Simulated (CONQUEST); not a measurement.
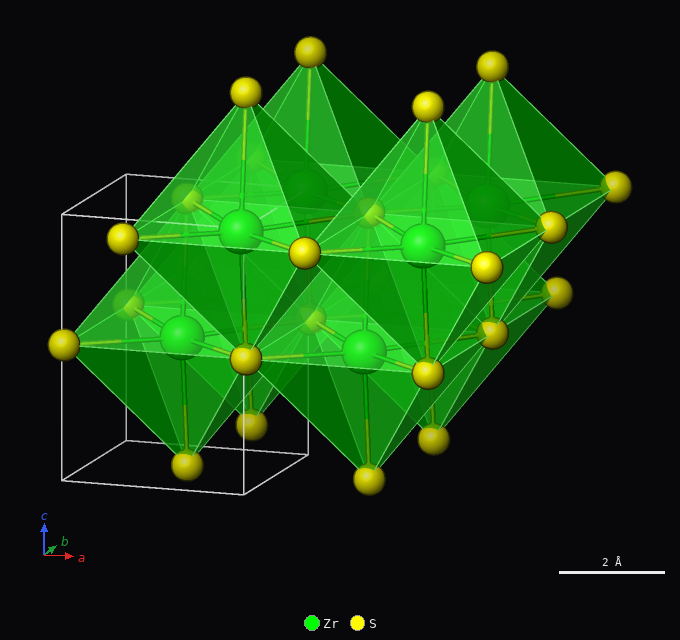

Fig. 1: The structure as given in the input (polyhedral view of the cell of the calculation, repeated 2 × 2 × 1, seen slightly off an axis; polyhedra are completed across the faces of the cell).

**Converge calculation of ZrS**

ZrS (4 atoms in the cell), computed with Kohn-Sham DFT of a periodic cell, PBE, PseudoDojo NC PBE, no spin polarisation (CONQUEST 1.3).

The structure derives from an entry of the Crystallography Open Database. It belongs to a series of runs on one base structure; here: scf_tolerance = 1e-06.

The program's output:
```
Simulation cell dimensions:     7.0153 a0 x     7.0153 a0 x     9.9211 a0

      Atomic coordinates (a0)
         Atom         X         Y         Z  Species
            1    3.3474    3.6453    4.8020        1
            2    6.8550    0.1377    9.7625        1
            3    0.0830    0.0240    5.0564        2
            4    3.5906    3.5317    0.0958        2

         Monkhorst-Pack mesh:   5 x   5 x   4 gamma-centred
        This calculation includes non-local pseudopotentials,
         with a maximum core radius of      8.21534024

    Job title: ZrS
    Job to be run: static calculation

    Ground state search:
      Support functions represented with PAO basis
      1:1 PAO to SF mapping
      Non-spin-polarised electrons
      Solving for the K matrix using diagonalisation
      Using Fermi-Dirac smearing

    Integration grid size:     36 x   36 x   60

    Integration grid spacing:  0.195 a0 x 0.195 a0 x 0.165 a0

    Number of species:  2
    --------------------------------------------------------
    |   #  mass (au)  Charge (e)  SF Rad (a0)  NSF  Label  |
    --------------------------------------------------------
    |   1     91.220      12.000        8.574   19  Zr     |
    |   2     32.070       6.000        6.431   13  S      |
    --------------------------------------------------------
          SCF tolerance:                 0.00000100
          SCF iterations:               100

    The functional used will be GGA PBE96

           radial cut-off to be used is taken to be max PAO cut-off radius for this species:    8.215340

           greatest ang. mom. for making density from PAOs:  2

           radial cut-off to be used is taken to be max PAO cut-off radius for this species:    6.083497

           greatest ang. mom. for making density from PAOs:  2
    Minimum blocs/proc is     1215. Maximum blocs/proc is     1215
    set_atom_dens: In set_atomic_density, electrons :      36.000000000000
 matrix_size & matrix_size_padH =           64          64

    Screened ion int: energy:     -89.317387514688 Ha

    new_SC_potl: Starting.  Tolerance:  0.10000E-05

    PulayMixSC: Starting Pulay mixing, A_up =  0.500 A_dn =  0.500
    PulayMixSC: Spin non-polarised calculation.
          Harris-Foulkes Energy            :      -123.486277446067135 Ha
          GroundState Energy (E-(1/2)TS)   :      -123.486569299053443 Ha
          Free Energy (E-TS)               :      -123.486861152039765 Ha
          DFT Total Energy                 :      -123.457477322178306 Ha
          Total number of electrons        :        35.999999999999901
    PulayMixSC: Pulay iteration     1 residual:              0.19164E-02
          Harris-Foulkes Energy            :      -123.476267309678249 Ha
          GroundState Energy (E-(1/2)TS)   :      -123.476531664619699 Ha
          Free Energy (E-TS)               :      -123.476796019561135 Ha
          DFT Total Energy                 :      -123.472889766716435 Ha
          Total number of electrons        :        36.000017052074341
    PulayMixSC: Pulay iteration     2 residual:              0.84246E-03
          Harris-Foulkes Energy            :      -123.475054360521924 Ha
          GroundState Energy (E-(1/2)TS)   :      -123.475324654571807 Ha
          Free Energy (E-TS)               :      -123.475594948621676 Ha
          DFT Total Energy                 :      -123.475018233799261 Ha
          Total number of electrons        :        36.000024798525097
    PulayMixSC: Pulay iteration     3 residual:              0.32894E-03
          Harris-Foulkes Energy            :      -123.475056603208515 Ha
          GroundState Energy (E-(1/2)TS)   :      -123.475325975307555 Ha
          Free Energy (E-TS)               :      -123.475595347406596 Ha
          DFT Total Energy                 :      -123.475052817035930 Ha
          Total number of electrons        :        36.000035782941076
    PulayMixSC: Pulay iteration     4 residual:              0.49443E-04
          Harris-Foulkes Energy            :      -123.475054613975018 Ha
          GroundState Energy (E-(1/2)TS)   :      -123.475324362531950 Ha
          Free Energy (E-TS)               :      -123.475594111088881 Ha
          DFT Total Energy                 :      -123.475054470701792 Ha
          Total number of electrons        :        36.000036387019698
    PulayMixSC: Pulay iteration     5 residual:              0.80733E-05
          Harris-Foulkes Energy            :      -123.475054654841685 Ha
          GroundState Energy (E-(1/2)TS)   :      -123.475324423804366 Ha
          Free Energy (E-TS)               :      -123.475594192767048 Ha
          DFT Total Energy                 :      -123.475054652411430 Ha
          Total number of electrons        :        36.000035956691839
    PulayMixSC: Pulay iteration     6 residual:              0.15563E-05
          Harris-Foulkes Energy            :      -123.475054555194035 Ha
          GroundState Energy (E-(1/2)TS)   :      -123.475324320658586 Ha
          Free Energy (E-TS)               :      -123.475594086123138 Ha
          DFT Total Energy                 :      -123.475054555202448 Ha
          Total number of electrons        :        36.000036490771983
    PulayMixSC: Pulay iteration     7 residual:              0.15543E-06
    PulayMixSC: Reached SCF tolerance of  0.15543E-06 after      7 iterations
      | Number of electrons      =        36.000036
      |* band energy as 2Tr[K.H] =       -30.831950466251094 Ha
      |  screened ion-ion energy =       -89.317387514687724 Ha
      |  Ha correction           =         0.321456543715900 Ha
      |  XC correction           =        -3.647172382737367 Ha
      | GS Energy as E-(1/2)TS   =      -123.475324320658586 Ha
      | Free Energy as E-TS      =      -123.475594086123138 Ha
      |* Harris-Foulkes energy   =      -123.475054555194035 Ha
      |* DFT total energy        =      -123.475054555202448 Ha
      |  estimated accuracy      =         0.000000000008413 Ha

    force: Forces on atoms (Ha/a0)
    force:  Atom   X              Y              Z
    force:     1   0.0167792819  -0.0076152790   0.0132588933
    force:     2   0.0167792819  -0.0076152790   0.0132588933
    force:     3  -0.0164012186   0.0070594422  -0.0131507541
    force:     4  -0.0164012186   0.0070594422  -0.0131507541

    force: Maximum force :        0.01677928(Ha/a0) on atom         2 in x direction
    force: Force Residual:        0.02244007 Ha/a0
    force: Total stress:         -1.69099295     2.03405764     0.51812444 GPa
                             2.03405764    -1.92913355    -0.25220187
                             0.51812444    -0.25220187    -1.07037878
    force: Average pressure:      1.56350176 GPa

    force: Finished force
    get_E_and_F: Change in energy during last step of electronic optimisation:  0.99648E-07

    BIBLIOGRAPHY: Please consider citing the following references in the conquest.bib file

    CONQUEST:         Bowler2002pt, Miyazaki2004, Nakata2020
    Basis:            Bowler2019
    DM:               Bowler:2006xr
    Pseudopotentials: Hamann2013, Bowler2019
    XC functional:    Perdew1996
```

File coords.dat:
```
    7.0152503254     0.0000000000     0.0000000000
    0.0000000000     7.0152503254     0.0000000000
    0.0000000000     0.0000000000     9.9210621543
4
  0.4771615000   0.5196245000   0.4840165000 1 T T T
  0.9771615000   0.0196245000   0.9840165000 1 T T T
  0.0118325000   0.0034265000   0.5096595000 2 T T T
  0.5118325000   0.5034265000   0.0096595000 2 T T T
```

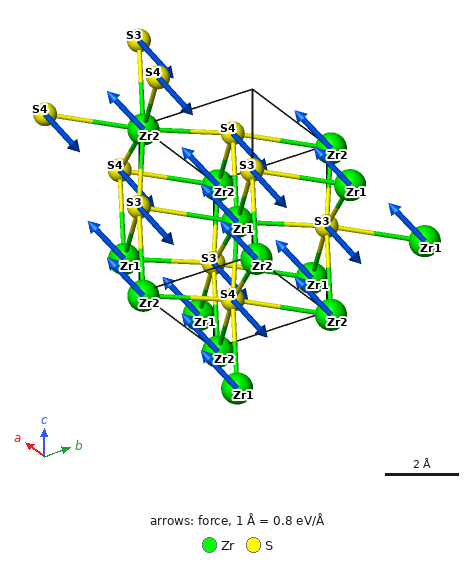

Fig. 2: Forces on the atoms as blue arrows (ball-and-stick view of the cell of the calculation, seen at an oblique angle; bonded neighbours outside the cell are drawn too; atoms are numbered from 1 in the order of the input). The largest act on Zr1, Zr2 (1.17 eV/Å); S3, S4 (1.14 eV/Å). The geometry is not a stationary point of this energy.

The run was set up as follows.

Input file:
```
IO.Title ZrS
IO.Coordinates coords.dat
IO.FractionalAtomicCoords T
IO.Iprint 2
IO.Iprint_init 1
General.NumberOfSpecies 2
General.PseudopotentialType hamann
AtomMove.TypeOfRun static
AtomMove.FullStress T
Grid.GridCutoff 120
DM.SolutionMethod diagon
Diag.MPMesh T
Diag.GammaCentred T
Diag.MPMeshX 5
Diag.MPMeshY 5
Diag.MPMeshZ 4
Diag.kT 0.00183747
minE.SCTolerance 1e-06
SC.MaxIters 100
IO.AtomChargeOutput T
%block ChemicalSpeciesLabel
1 91.220 Zr
2 32.070 S
%endblock
```

Launch command:
```bash
OMP_NUM_THREADS=1 Conquest
```

Key numbers:

| quantity | value |
| --- | --- |
| outcome | converged |
| space group (tolerance 0.01 Å) | Cm (8) |
| electrons treated | 36 |
| free energy | −3359.9421 eV |
| Fermi energy of the self-consistent step | −4.664 eV |
| gap on the k-point mesh | none (metallic) |
| pressure | 1.56 GPa |
| largest force (length of the vector) | 1.167 eV/Å |
| hardware | 1 thread of AMD EPYC (Zen 3), 24 GiB of memory available, shared host |
| wall time | 59 s |
| peak memory | 0.83 GiB |
